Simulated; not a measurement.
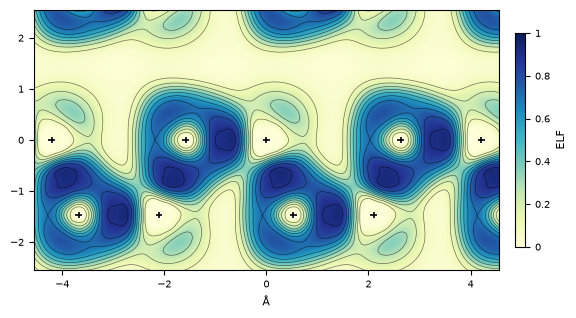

The ELF on a plane through atoms (crosses mark nuclei in the plane).

Method: DFT r2SCAN, scalar-relativistic, plane waves, PAW.

Candidates:
A. TiSi₂, a = 3.53 Å, b = 13.51 Å, c = 3.56 Å, α = 90.00°, β = 90.00°, γ = 90.00°. Space group Cmcm; a cell that goes back to a database of computed crystals (as listed there, or changed since), not necessarily the ambient phase; computed without spin polarisation.
B. BN, a = 2.54 Å, b = 2.54 Å, c = 4.21 Å, α = 90.00°, β = 90.00°, γ = 120.00°. Space group P6₃mc; a cell that goes back to a database of computed crystals (as listed there, or changed since), not necessarily the ambient phase.

Which system is this?

Candidate B: BN on the (110) plane of the conventional cell, which holds B and N. B–N (1.56 Å): the ELF peaks at about 0.95 between the atoms; a shared but strongly polarised pair.

Time and hardware: of two timed runs behind this (inputs of 4 to 6 atoms), the shorter took 15 s of wall time and the longer 4.9 min, on one thread of Intel Xeon 6975P-C (Granite Rapids) or Intel Xeon at 2.5 GHz (Skylake/Cascade Lake). The hosts were shared, and the program was a development build.
